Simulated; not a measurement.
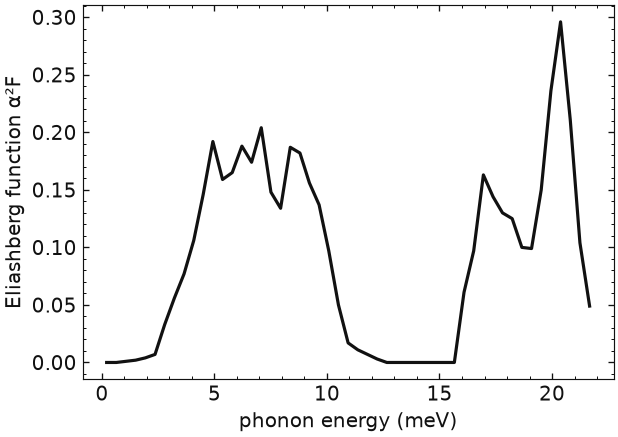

The picture above shows the Eliashberg function α²F against phonon energy for ZnAu, space group Pm-3m (No. 221).

Structure:
```
CELL_PARAMETERS angstrom
3.12753 0.00000 0.00000
0.00000 3.12753 0.00000
0.00000 0.00000 3.12753
ATOMIC_POSITIONS crystal
Zn 0.50000 0.50000 0.50000
Au 0.00000 0.00000 0.00000
```

Calculation: plane-wave density functional theory, PAW datasets, Methfessel-Paxton smearing 0.2 eV: Eliashberg function alpha2F from a displaced supercell, averaged over each step of the axis. Level: PBEsol, no spin polarisation.

- PAW set: soft_2
- wave cutoff: 420 eV
- k mesh: 12×12×12
- supercell: (2, 2, 2)
- fine mesh: 24×24×24

Where are the peaks of the Eliashberg function, and where does it end?

The strongest peak lies near 20.4 meV, with others near 4.9, 6.2 and 7.1 meV; the spectrum ends near 21.9 meV.

Limits of the calculation: no spin-orbit coupling, which matters for these elements; not converged in the fine mesh; small supercell, couplings not converged in it.

Run time: the PBEsol phonon run behind this needed 2.6 min (wall time) on 8 threads of AMD EPYC 7571, with a peak memory of 3 GiB. Command: `dft run input.yaml --threads 8 --pin off --max-ram 15360MiB --backend cpu --events-out ev --progress --plain --runs-dir out`. The host was shared with other jobs. The program was a development build.
